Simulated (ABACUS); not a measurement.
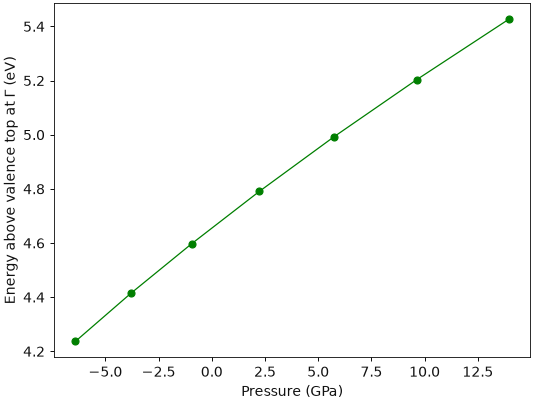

Lowest conduction level at Γ, counted from the valence-band top at Γ.

System: rocksalt MgO, space group Fm-3m (No. 225), 2 atoms in the primitive cell. The cell is scaled uniformly. Level of theory: PBEsol, PseudoDojo NC SR 0.4.1 PBEsol standard, no spin polarisation, no spin-orbit coupling, 11×11×11 k mesh, 1143 eV cutoff, Fermi-Dirac smearing of 0.05 eV; code ABACUS 3.10.1.

### How does this level move from −6.4 GPa to 13.9 GPa?

Γ rises by 1.19 eV.

### What is the pressure coefficient?

A straight line through the points has a slope of +58 at Γ (meV per GPa). The points bend away from straight lines by up to 0.03 eV, so these are means over the range.

The values:
```
pressure  Γ (eV)  volume (Å³/atom)
−6.4 GPa    4.24              9.77
−3.8 GPa    4.41              9.59
−0.9 GPa    4.60              9.41
 2.2 GPa    4.79              9.22
 5.7 GPa    4.99              9.04
 9.6 GPa    5.20              8.85
13.9 GPa    5.43              8.67
```

LDA, GGA and most meta-GGA functionals understate gaps. The cell is a database's computed one.

Timing: 7 timed runs behind this (PBEsol equation of state; inputs of 2 atoms) took 3.3 to 3.5 s of wall time each (median 3.4 s), on 4 MPI ranks of Intel Xeon 6975P-C (Granite Rapids). Launch command: `OMP_NUM_THREADS=1 mpirun -np 4 abacus > log`. The hosts were shared with other jobs.
